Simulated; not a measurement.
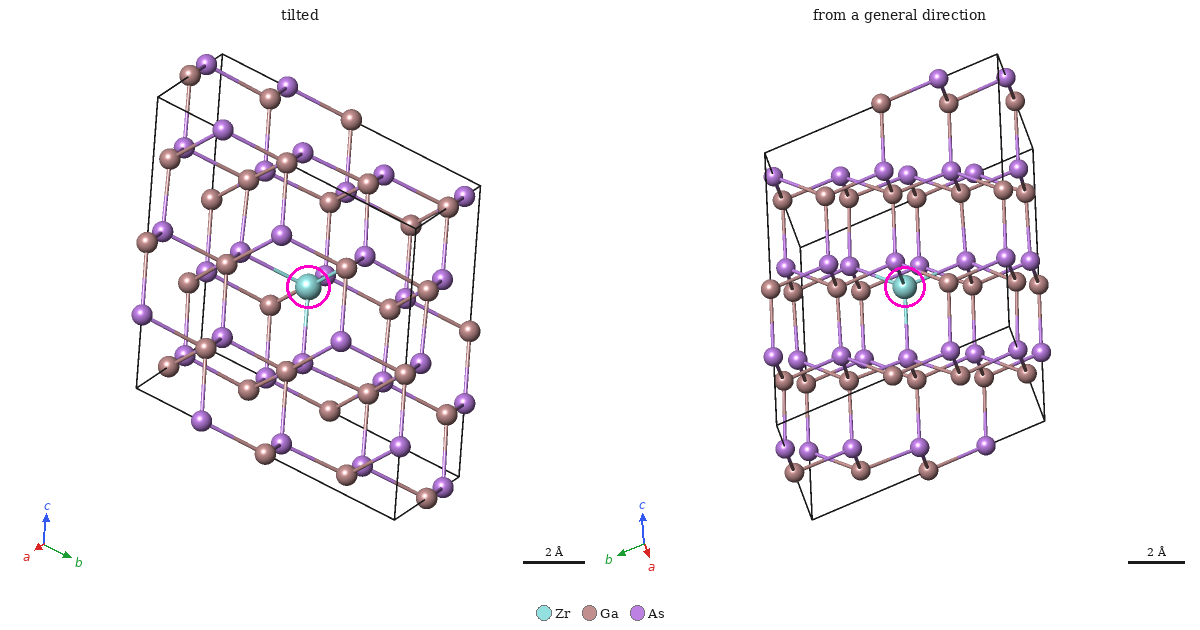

Crystal structure, ball-and-stick style, seen slightly off an axis and from a general direction. The supercell is outlined; an atom on or near a face, edge or corner is repeated at each equivalent position. The host is GaAs, in a cell of 32 sites, and the cell is neutral. A ring marks the defect's site.

> Describe the defect.

Zirconium on a gallium site (a substitutional impurity). It is bonded to four As in a tetrahedral arrangement at about 2.6 Å.

Theory: DFT PBEsol, scalar-relativistic, plane waves, PAW. Numerical settings: a 420 eV plane-wave basis, k-points on a 2×2×2 grid, Gaussian smearing of 0.02 eV, collinear spins.

> Does a spin moment come with the defect?

Yes, a net moment of 1.0 μB per cell in this solution.

The atoms were relaxed in the host's cell with the program, DFT PBEsol, scalar-relativistic, plane waves, PAW.

Cost: the PBEsol relaxation behind this (32 atoms in its input) needed 2.3 min of wall time on 8 threads of Arm Neoverse V1, with a peak memory of 3.9 GiB. The machine was shared with other jobs. The program was a development build.
